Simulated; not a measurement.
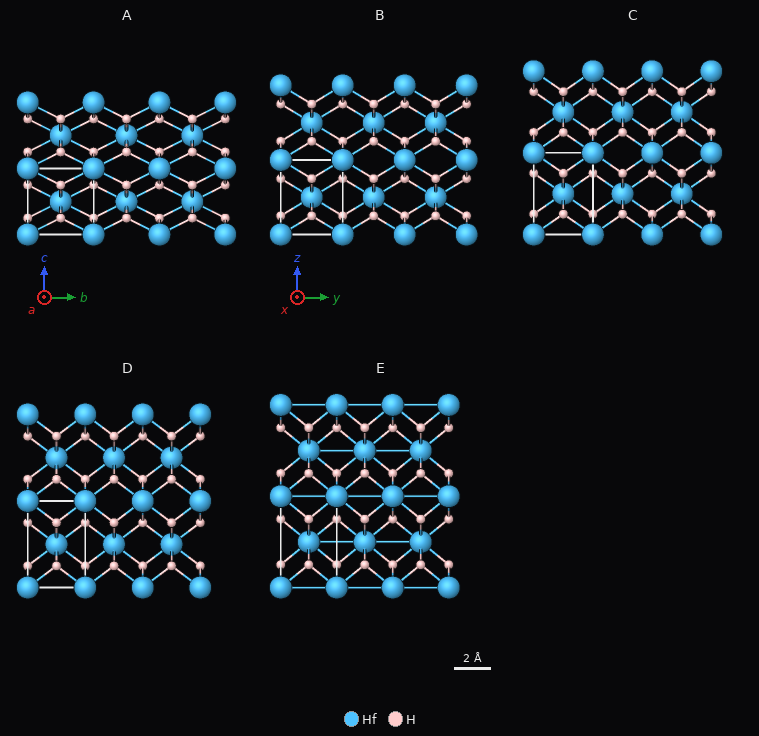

Frames of a one-coordinate scan of crystalline HfH2 (I4/mmm). x, y and z are the Cartesian axes of the input. The picture is a ball-and-stick view of the conventional cell (2 times the calculation's cell), repeated 1 × 3 × 2 with one cell outlined, seen along the a axis. Lengths and directions refer to the drawn axes.

The calculation used an electronic-structure code, DFT PBEsol, scalar-relativistic, plane waves, PAW. Set-up: plane-wave cutoff 420 eV; k-point mesh 22 × 22 × 22; occupations gaussian; smearing width 0.15 eV; no spin polarisation. Energies (free energies at the smearing named) are counted from the cell as listed in its source, which wasn't relaxed.

**What is being scanned?**

The ratio of the cell's length along z to its lengths across, counted as 1 for the reference, is changed at fixed volume (a c/a path), with the atoms kept at their fractional coordinates. In the frames the relative ratio is 0.80 (A), 0.96 (B), 1.10 (C), 1.20 (D), 1.30 (E). Their energies are 74.9 meV/atom, 0.5 meV/atom, 8.9 meV/atom, 5.7 meV/atom, 3.1 meV/atom.

Run times: 9 of the runs behind this (PBEsol single point; inputs of 3 atoms) took 20 to 34 s of wall time each (median 24 s), on one thread of Arm Neoverse V1. The hosts were shared with other jobs. The program was a development build.
